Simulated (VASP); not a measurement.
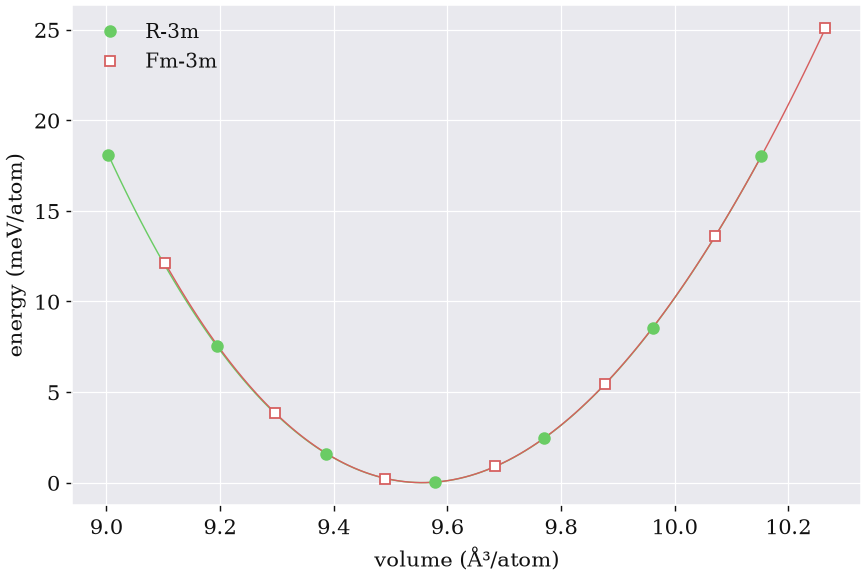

Plotted: energy against volume, with one curve for each structure, for CoO. Each energy curve has its own zero, so the curves don't rank the structures.

Computed with VASP 6.6.1: plane-wave DFT, collinear spins; energies at scaled volumes of the given cell, shape and fractions fixed, counted from the fit's minimum, third-order Birch-Murnaghan fit. Level: PBE, collinear spin.

k mesh 11×11×11; occupations Fermi–Dirac; smearing width 0.05 eV; potentials VASP PAW PBE potentials, recommended; wave cutoff 520 eV.

Keep in mind: the atomic fractions, and in a volume scan the shape, are frozen while scaling, which makes layered, chain and framework solids too stiff.

The computed values:

R-3m:
```json
{"volume (Å³/atom)": "9.00", "energy (meV/atom)": "18.06"}
{"volume (Å³/atom)": "9.20", "energy (meV/atom)": "7.55"}
{"volume (Å³/atom)": "9.39", "energy (meV/atom)": "1.57"}
{"volume (Å³/atom)": "9.58", "energy (meV/atom)": "0.01"}
{"volume (Å³/atom)": "9.77", "energy (meV/atom)": "2.46"}
{"volume (Å³/atom)": "9.96", "energy (meV/atom)": "8.56"}
{"volume (Å³/atom)": "10.15", "energy (meV/atom)": "18.05"}
```

Fm-3m:
```json
{"volume (Å³/atom)": "9.10", "energy (meV/atom)": "12.12"}
{"volume (Å³/atom)": "9.30", "energy (meV/atom)": "3.85"}
{"volume (Å³/atom)": "9.49", "energy (meV/atom)": "0.22"}
{"volume (Å³/atom)": "9.68", "energy (meV/atom)": "0.91"}
{"volume (Å³/atom)": "9.88", "energy (meV/atom)": "5.47"}
{"volume (Å³/atom)": "10.07", "energy (meV/atom)": "13.61"}
{"volume (Å³/atom)": "10.27", "energy (meV/atom)": "25.09"}
```

Wall-clock times with 2 atoms in the input: PBE single point (2 runs), 60 to 75 s each; PBE equation of state (14 runs), 59 s to 8.7 min each. They ran on one MPI rank of AMD EPYC 7R13 (Zen 3) or AMD EPYC 9R45 (Zen 5). Launch command: `mpirun -np 1 vasp_std > vasp.out`. Each time covers all that its run computed. The hosts were shared with other jobs.
